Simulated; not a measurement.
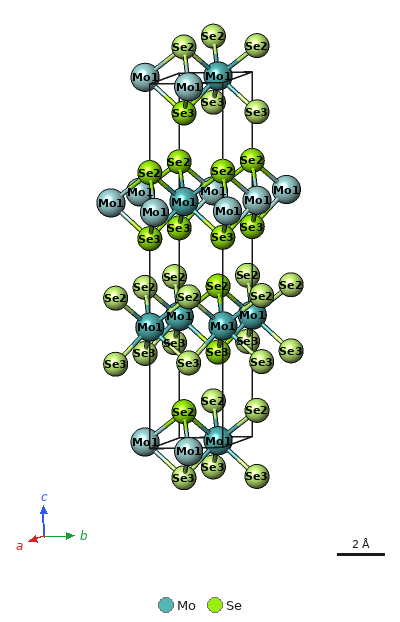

**Figure 1.** The structure (ball-and-stick view of the cell 3 times as large as that of the calculation, set on its symmetry axes, seen slightly off an axis; neighbours outside the cell are drawn fainter; atoms are numbered from 1 in the order of the input). Near neighbours in the crystal (not all of them lie inside the picture): Mo has 6 Se at 2.30 Å; Se has 3 Mo at 2.30 Å.

## Single-point calculation of MoSe₂

System: MoSe₂ (R3m, 3 atoms in the cell).
Method: DFT PBEsol+D3(BJ), scalar-relativistic, plane waves, PAW, PAW set soft_1, no spin polarisation.

The structure derives from an entry of the Crystallography Open Database. Figures and captions count atoms from 1; the log counts them from 0 in places.

## What the program printed
```
Warning: [file] the record states the generating functional pbe (its physics header spells it `PBE`), which answers neither for hamiltonian.xc's functional nor for the pbesol family's — results may be inconsistent (PPs are generated against a specific XC)
Warning: [file] the record states the generating functional pbe (its physics header spells it `PBE`), which answers neither for hamiltonian.xc's functional nor for the pbesol family's — results may be inconsistent (PPs are generated against a specific XC)
basis.fft_grid_basis auto: the FFT boxes are laid along the combinations [[1, -1, 0], [0, 1, 0], [0, -1, 1]] of the cell's own vectors, 3.129, 5.547 and 3.129 Å long. The dense box has 24×40×24 points. Along the cell's own vectors, as sized, it would have 40×40×40, 2.78 times as many. Of the 6 symmetry operations that the crystal satisfies within crystal.symmetry.tolerance (time reversal apart; of a slab, those that keep its plane) the dense box along the cell's own vectors carries 6, and the one as laid loses 4 of those. basis.fft_grid_basis: typed keeps the cell's own vectors: state it where this run's energies or levels are differenced outside the engine with another run's, or held beside a run that keeps those vectors. Those combinations have planes normal to reciprocal vector 3, as the cell's own vectors have. Each planar average written beside output.write_density, output.write_potential has a row for each plane of the box: 24. The volumetric files lie along those combinations, not along the cell's own vectors: a cube or XSF file states them, and fields.json those of NumPy files.
Engine: dft, x86_64-unknown-linux-gnu
Pseudopotentials: kind: paw
Pseudopotential: Mo, paw, valence charge 14, recommended cutoff 420 eV (normal), [file]
Pseudopotential: Se, paw, valence charge 16, recommended cutoff 420 eV (normal), [file]
Functional definition: PBEsol
  exchange = pbesol_x
  correlation = pbesol_c
Crystal: 3 atoms, lattice volume = 44.468 Å³
Basis set: ecut = 420 eV, 857 PW (Γ), FFT grids on a1−a2, a2, −a2+a3, exchange–correlation on 48×80×48 points (8 copies of the dense FFT grid, shifted against one another)
Bands: 28, of which v1, the nominal top of the filled ones, is band 23 counted from 1 (22 counted from 0)
Symmetry: 6 space group operations
Space group: R3m (ITA 160), of the structure as read, at distance tolerance 3.5e-5 Å
k-points: 189 of 1728 (time reversal used)
Non-local potential: Mo, projectors of the file, l = 0: 3, l = 1: 2, l = 2: 2, l = 3: 1
Non-local potential: Se, projectors of the file, l = 0: 2, l = 1: 2, l = 2: 3, l = 3: 1
PAW form: soft (Blöchl's): semilocal exchange-correlation on the pseudo side does not see the compensation charge
PAW frozen core: Mo, regenerated for the run's functional, and the local potential with it (the file was generated under x = pbe(κ = 0.804, μ = 0.2195149727645171), c = pbe(β = 0.06672455060314922))
PAW frozen core: Se, regenerated for the run's functional, and the local potential with it (the file was generated under x = pbe(κ = 0.804, μ = 0.2195149727645171), c = pbe(β = 0.06672455060314922))
PAW one-centre angular grid: Mo, 590 points (default); XC on 64 Gauss nodes
PAW one-centre angular grid: Se, 590 points (default); XC on 64 Gauss nodes
Initial density: superposition of atomic densities (chi_scale 0.1, normalization cell, long waves kept (reshape's long-wave potential 0.02 eV rms))
Initial wavefunctions: pseudopotential atomic-orbital guess
Functional: x = pbesol(κ = 0.804, μ = 0.12345679012345678), c = pbesol(β = 0.046)
SCF iter   1: F=—  HF=-15748.093551 eV  |F-HF|=—  |Δ(HF+E_count)|=         —  Δρ=5.16e-2  dr2=2.91e0  ethr=3.10e-3  ⟨swp⟩=6.0  Hψ=22030  notcnv=0
preconditioner: auto → Kerker (q_TF=auto, 2.744 Å⁻¹)  [metal: Δε(μ)=0.008 eV  Ē_g=10.464 eV  σ=0.050 eV  W_gap=0.09  n_scr=16 (ndim 8)  ℏωp=23.6 eV  f_vac=0.000  D(μ)=1.41/eV (n_scr^D=8)]
SCF iter   2: F=—  HF=-15747.740089 eV  |F-HF|=—  |Δ(HF+E_count)|=   3.53e-1  Δρ=3.38e-2  dr2=1.50e0  ethr=3.10e-3  ⟨swp⟩=2.0  Hψ=7580  notcnv=0  defer=174
SCF iter   3: F=—  HF=-15747.377809 eV  |F-HF|=—  |Δ(HF+E_count)|=   3.62e-1  Δρ=8.26e-3  dr2=4.71e-2  ethr=3.10e-3  ⟨swp⟩=2.6  Hψ=7363  notcnv=0  defer=174
SCF iter   4: F=—  HF=-15747.371926 eV  |F-HF|=—  |Δ(HF+E_count)|=   5.88e-3  Δρ=2.33e-3  dr2=4.81e-3  ethr=1.02e-4  ⟨swp⟩=2.0  Hψ=11009  notcnv=0  defer=174
SCF iter   5: F=—  HF=-15747.368924 eV  |F-HF|=—  |Δ(HF+E_count)|=   3.00e-3  Δρ=1.10e-3  dr2=5.20e-4  ethr=1.05e-5  ⟨swp⟩=2.0  Hψ=9265  notcnv=0  defer=174
SCF iter   6: F=—  HF=-15747.369098 eV  |F-HF|=—  |Δ(HF+E_count)|=   1.74e-4  Δρ=6.28e-4  dr2=1.45e-4  ethr=1.13e-6  ⟨swp⟩=2.0  Hψ=9862  notcnv=0  defer=174
SCF iter   7: F=—  HF=-15747.369116 eV  |F-HF|=—  |Δ(HF+E_count)|=   1.75e-5  Δρ=1.10e-4  dr2=6.30e-6  ethr=3.16e-7  ⟨swp⟩=2.0  Hψ=6769  notcnv=0  defer=174
SCF iter   8: F=—  HF=-15747.369119 eV  |F-HF|=—  |Δ(HF+E_count)|=   2.71e-6  Δρ=6.29e-5  dr2=1.36e-6  ethr=1.37e-8  ⟨swp⟩=2.0  Hψ=8534  notcnv=0  defer=174
SCF iter   9: F=—  HF=-15747.369119 eV  |F-HF|=—  |Δ(HF+E_count)|=   4.43e-7  Δρ=1.63e-5  dr2=1.35e-7  ethr=2.96e-9  ⟨swp⟩=2.0  Hψ=9242  notcnv=0  defer=174
SCF iter  10: F=-15747.369119 eV  HF=-15747.369119 eV  |F-HF|=5.36e-9  |Δ(HF+E_count)|=   1.71e-7  Δρ=7.78e-6  dr2=2.35e-8  ethr=2.17e-10  ⟨swp⟩=14.6  Hψ=46638  notcnv=0
SCF 1 converged in 10 iterations: F = -15747.369119 eV  dr2 = 2.35e-8
  Residual-converged pass: ⟨swp⟩=1.1  Hψ=6081  notcnv=0  max |occ|·‖R‖ = 7.1e-9 eV (tolerance 1.0e-8 eV)  dr2=2.35e-8  dr2_onsite=1.90e-8  max |Δocc| = 7.9e-13
  greatest PAW one-centre occupation: 1.000 electrons in one spin orbital (limit 2), on the Se atom at site 1 (counted from 0), in its partial waves of l = 2
```

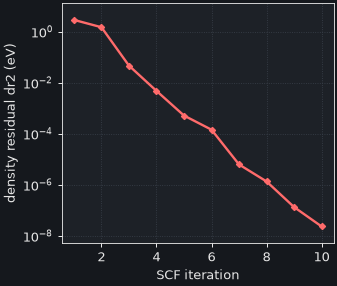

**Figure 2.** Convergence of the self-consistent field: density residual dr2 against the SCF iteration. The residual falls at every step.

```
SCF converged after 10 iterations
Free energy (F): -15747.369119 eV
Harris-Foulkes:  -15747.369119 eV  (|F-HF|=5.36e-9)
Internal energy: -15747.367730 eV  (E = F + TS)
E sigma→0 (E₀):  -15747.368425 eV
Entropy (-TS):   -0.001389 eV (-0.463 meV/atom)
Fermi energy:    19.177758 eV
--- Per-component energies (eV) ---
  E_band       = -576.616181
  E_kinetic    = 673.095947
  E_local      = -5176.995871  (includes V_loc(G=0)·N_el)
  E_nonlocal   = -554.157406
  E_hartree    = 2717.096459
  E_xc         = -355.642171
  E_vxc        = -414.715654  (∫ρ·V_xc dr)
  E_paw        = -7326.997539  (= ΣΔE_a)
  E_vpaw       = -538.036517  (= ΣTr[D̂ρ^β])
  E_aug_tail   = -0.000679  (compensation charges beyond the density's cutoff)
  E_ewald      = -5724.236922
  E_disp       = -1.755752  (pairwise vdW)
  E_core_change = 2.226204  (= ΣΔE_core)
  E_smearing   = -0.001389  (= −TS)
  E_closure    = -0.000000  (closes the sum)
  Σ components = -15747.369119   (vs F -15747.369119, Δ=0.00e0)
--- Forces (eV/Å), atoms counted from 1 ---
  atom   1  Mo     0.00000000    -0.00000000     0.04867994
  atom   2  Se     0.00000000     0.00000000    -6.06232909
  atom   3  Se     0.00000000    -0.00000000     6.01370105
  max |Σ_I F_I| component: 5.19e-5 eV/Å
--- Stress (GPa, compression-positive) ---
       48.709832       0.000000       0.000000
        0.000000      48.709832      -0.000000
        0.000000      -0.000000      79.631355
  P = ⅓ Tr σ = 59.0170 GPa (590.170 kbar)
--- Band table (eV; the first three rows and the last of 189) ---
  k-point 0: bands = ["-42.7731", "-30.0631", "-30.0631", "-30.0362", "-30.0362", "-30.0276", "-30.0141", "-30.0141", "-29.9812", "-29.9812", "-29.9660", "-17.2093", "-16.8958", "-16.8958", "1.1337", "4.6979", "9.2721", "13.9908", "13.9908", "15.4900", "15.4900", "17.2371", "19.8030", "20.6863", "20.6863", "22.3439", "22.3439", "23.6913"]
  k-point 1: bands = ["-42.7695", "-30.0630", "-30.0626", "-30.0364", "-30.0362", "-30.0274", "-30.0139", "-30.0135", "-29.9813", "-29.9812", "-29.9657", "-17.1992", "-16.9361", "-16.9041", "1.2702", "4.6954", "9.4186", "13.7510", "14.1346", "15.2365", "15.2757", "17.2155", "19.3177", "20.8929", "20.9453", "21.7634", "22.1688", "24.2674"]
  k-point 2: bands = ["-42.7596", "-30.0625", "-30.0613", "-30.0369", "-30.0360", "-30.0267", "-30.0134", "-30.0120", "-29.9816", "-29.9813", "-29.9648", "-17.1714", "-17.0449", "-16.9266", "1.6614", "4.6940", "9.7903", "13.2060", "14.5405", "14.5888", "14.7848", "17.1033", "18.3205", "20.7502", "21.2420", "21.6033", "21.8328", "25.5637"]
  k-point 188: bands = ["-42.7731", "-30.0632", "-30.0632", "-30.0371", "-30.0371", "-30.0275", "-30.0134", "-30.0134", "-29.9809", "-29.9809", "-29.9661", "-17.2118", "-16.8958", "-16.8958", "2.1778", "2.7586", "12.0813", "13.9055", "13.9055", "14.2840", "15.6437", "15.6437", "19.8416", "21.1903", "21.1903", "21.5851", "21.5851", "23.4705"]
```

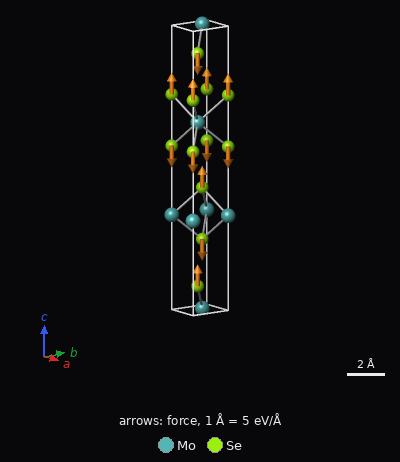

**Figure 3.** Forces on the atoms as orange arrows (ball-and-stick view of the cell 3 times as large as that of the calculation, set on its symmetry axes, seen slightly off an axis); the smallest are left out. The largest act on Se2 (6.06 eV/Å); Se3 (6.01 eV/Å). Atoms are counted from 1 in the order of the input and aren't labelled in the picture. The geometry is not a stationary point of this energy.

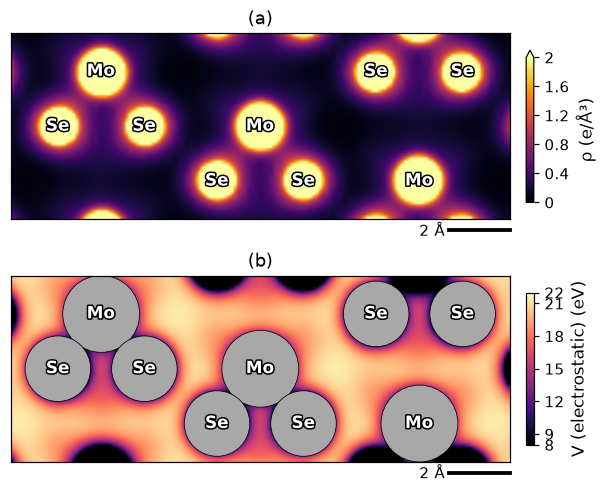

**Figure 4.** (a) valence charge density (pseudo); (b) electrostatic potential energy of an electron on the (110) plane of the conventional cell. Grey discs, where drawn, cover atomic cores. Atoms in the plane: Mo and Se. Mo–Se (2.30 Å): ρ is about 0.78 e/Å³ halfway. Away from the nuclei the density in this plane falls to 0.04 e/Å³ at its lowest. Outside the cores the potential energy rises away from the atoms and is highest about 2.1 Å from the nearest atoms; outside the discs it spans about 13 eV, and its zero is arbitrary. In a PAW calculation such maps are meaningful between the atoms, not at the nuclei.

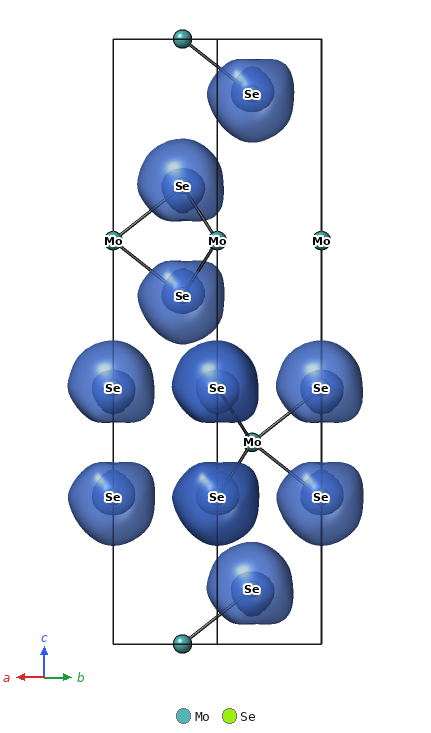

**Figure 5.** Isosurface of the electron localisation function at 0.6 (blue), seen along [110]. Only the valence region is drawn (cores and ρ < 0.01 e/Å³ removed). Sticks mark near contacts. The outline is the cell set on symmetry axes. Values along the shortest contacts: Mo–Se (2.30 Å): the ELF is about 0.45 at the midpoint.

The run was set up as follows.

## Input file
```yaml
crystal:
  lattice:
    - [1.56445, 0.9032356286, 5.2448333333]
    - [-1.56445, 0.9032356286, 5.2448333333]
    - [0.0, -1.8064712573, 5.2448333333]
  atoms:
    - { symbol: Mo, position: [0.6668775896, 0.6668775896, 0.6668775896] }
    - { symbol: Se, position: [0.2428569433, 0.2428569433, 0.2428569433] }
    - { symbol: Se, position: [0.4240321338, 0.4240321338, 0.4240321338] }
basis:
  ecutwfc: 420
kpoints:
  mp_grid: { grid: [12, 12, 12] }
hamiltonian:
  xc: pbesol
  pseudopotentials: { kind: paw, paw: { folder: soft_1 } }
  dispersion: d3bj
scf:
  occupations: { method: gaussian, width: 0.05 }
output:
  forces: true
  stress: true
  eigenvalues: true
  write_density: true
  write_potential: true
  elf: true
  volumetric_format: npy
```

Launched with:
```bash
dft run input.yaml --threads 1 --pin off --max-ram 2048MiB --backend cpu --events-out ev --progress --plain --runs-dir out
```

## Key numbers

| quantity | value |
| --- | --- |
| outcome | converged |
| space group (tolerance 0.01 Å) | R3m (160) |
| electrons treated | 46 |
| free energy | −15747.3691 eV |
| Fermi energy | 19.178 eV |
| gap on the k-point mesh | none (metallic) |
| pressure | 59.02 GPa |
| largest force (length of the vector) | 6.062 eV/Å |
| hardware | 1 thread of Intel Xeon (Granite Rapids), 32 GiB of memory available, shared host |
| wall time | 18 s |
| peak memory | 0.55 GiB |

Warnings of the run: the PAW datasets were made with another functional. The cell is under a pressure of 59 GPa at this level, so it is not at its equilibrium volume.
